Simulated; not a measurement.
```
CELL_PARAMETERS angstrom
3.73801 0.00000 0.00000
0.00000 3.73801 0.00000
0.00000 0.00000 11.49608
ATOMIC_POSITIONS crystal
Sn 0.00000 0.50000 0.25000
Sn 0.50000 0.00000 0.75000
Sn 0.00000 0.00000 0.00000
Sn 0.50000 0.50000 0.50000
O 0.50000 0.50000 0.29700
O 0.00000 0.00000 0.79700
O 0.00000 0.50000 0.45300
O 0.50000 0.00000 0.95300
O 0.00000 0.00000 0.20300
O 0.50000 0.50000 0.70300
O 0.00000 0.50000 0.04700
O 0.50000 0.00000 0.54700
```

Space group I4₁/amd; a cell that goes back to a database of computed crystals (as listed there, or changed since), not necessarily the ambient phase; not relaxed (largest force 1.4 eV/Å); computed pressure about 5 GPa in this cell.

These are results of DFT LDA, scalar-relativistic, plane waves, PAW, not measurements.

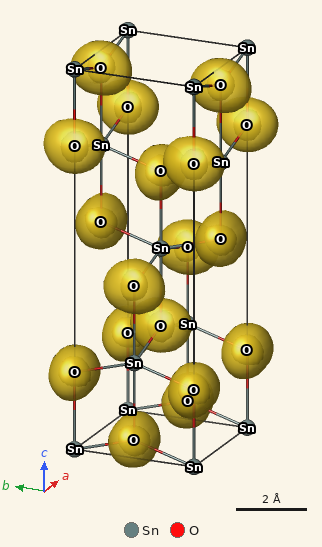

SnO$_{2}$. Isosurface of the electron localisation function at 0.75 (yellow), seen at an oblique angle. Only the valence region is drawn (cores and ρ < 0.01 e/Å³ removed). Sticks mark near contacts.

Core electrons are frozen (PAW), and the valence fields are smoothed inside the atomic spheres.

Identify the bonds, lone pairs and shells in this picture.

Answer. The ELF exceeds this value in eight regions wrapped around O (the valence shell of each), counted in one cell of 12 atoms. Any copies at cell faces, edges or corners count once. Along the contacts the grid gives the following. Sn–O (1.95 Å): the ELF peaks at about 0.80 in the valence shell of O, 0.6 Å from its nucleus, and is about 0.25 at the midpoint; no shared electron pair shows on this line.

Does the calculation make it a metal, or give it a gap?

Answer. It is gapped, with a Kohn–Sham gap of 1.5 eV at the computed k-points, an upper bound to the gap of this method.

Time and hardware: the LDA single point behind this (6 atoms in its input) took 12 s on one thread of virtual AMD Turin (Zen 5), with a peak memory of 0.49 GiB. The command was `dft run input.yaml --threads 1 --pin off --max-ram 2560MiB --backend cpu --events-out ev --progress --plain --runs-dir out`. The host was shared, so the time is rough. The program was a development build.
